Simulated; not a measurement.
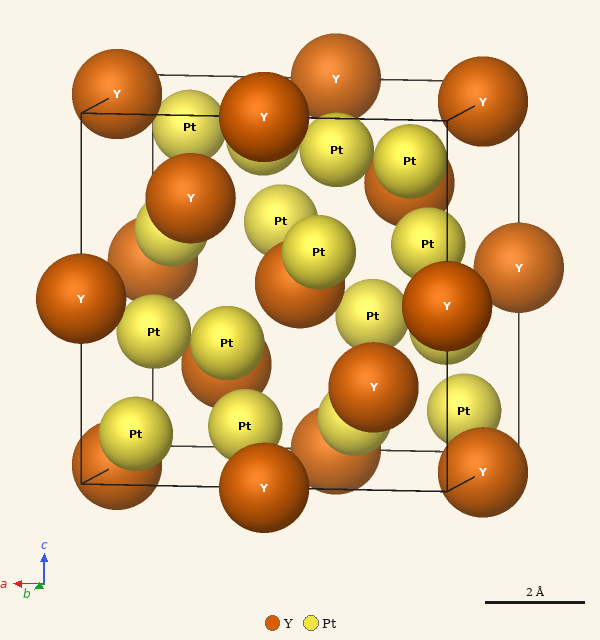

This is crystalline YPt$_{2}$ (set up in Fd-3m). The picture is a spheres-only view of the conventional cell (4 times the calculation's cell), seen from a free direction. Lengths and directions refer to the drawn axes.

Theory: DFT PBEsol, scalar-relativistic, plane waves, PAW. Set-up: plane-wave cutoff 420 eV; k-point mesh 8 × 8 × 8; occupations gaussian; smearing width 0.1 eV; no spin polarisation.

Now this is done to it. Every platinum atom is replaced by iridium, which gives YIr$_{2}$. Cell and atoms are relaxed again (to zero pressure within 0.1 GPa, forces under 0.01 eV/Å).

Input file:
```yaml
crystal:
  lattice:
    - [0.0, 3.7488279405, 3.7488279405]
    - [3.7488279405, 0.0, 3.7488279405]
    - [3.7488279405, 3.7488279405, 0.0]
  atoms:
    - { symbol: "Y", position: [0.5, 0.5, 0.5] }
    - { symbol: "Y", position: [0.75, 0.75, 0.75] }
    - { symbol: Ir, position: [0.125, 0.125, 0.125] }
    - { symbol: Ir, position: [0.625, 0.125, 0.125] }
    - { symbol: Ir, position: [0.125, 0.125, 0.625] }
    - { symbol: Ir, position: [0.125, 0.625, 0.125] }
basis:
  ecutwfc: 420
kpoints:
  mp_grid: { grid: [8, 8, 8] }
hamiltonian:
  xc: pbesol
scf:
  occupations: { method: gaussian, width: 0.1 }
output:
  forces: true
  stress: true
  eigenvalues: true
relax:
  adjacent_minimum: "off"
  f_tol: 0.01
  max_steps: 60
  cell: { stress_tol: 0.1 }
```

Launched with:
```bash
dft run input.yaml --threads 1 --pin off --max-ram 2560MiB --backend cpu --events-out ev --progress --plain --runs-dir out
```

### What is the effect?

The volume per atom goes from 18.25 to 17.53 Å³. It is metallic before and after. The drawn cell changes as follows: a = b = c 7.595 → 7.493 Å (−1.3 %); the volume changes by −4.0 %. The space group stays Fd-3m (No. 227).

The changed structure in the same view:

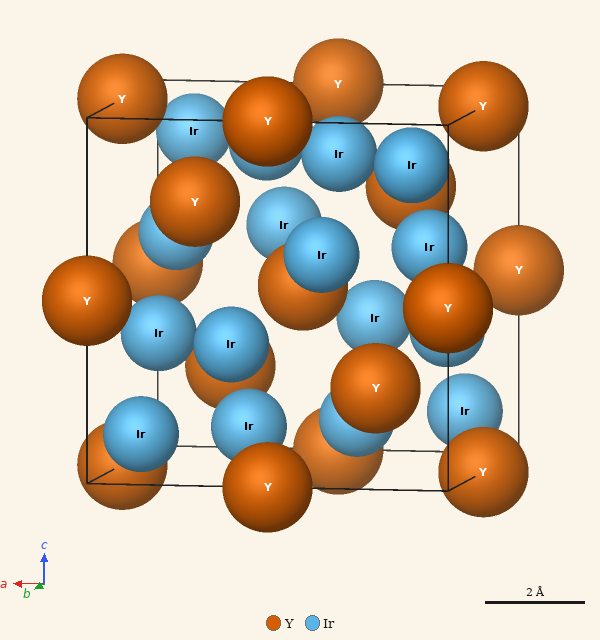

Of two of the runs behind this (PBEsol cell relaxation; inputs of 6 atoms), the shorter needed 36 s of wall time and the longer 41 s, on one thread of Arm Neoverse V1 or Arm Neoverse V2. The hosts were shared, so the times are rough. The program was a development build.
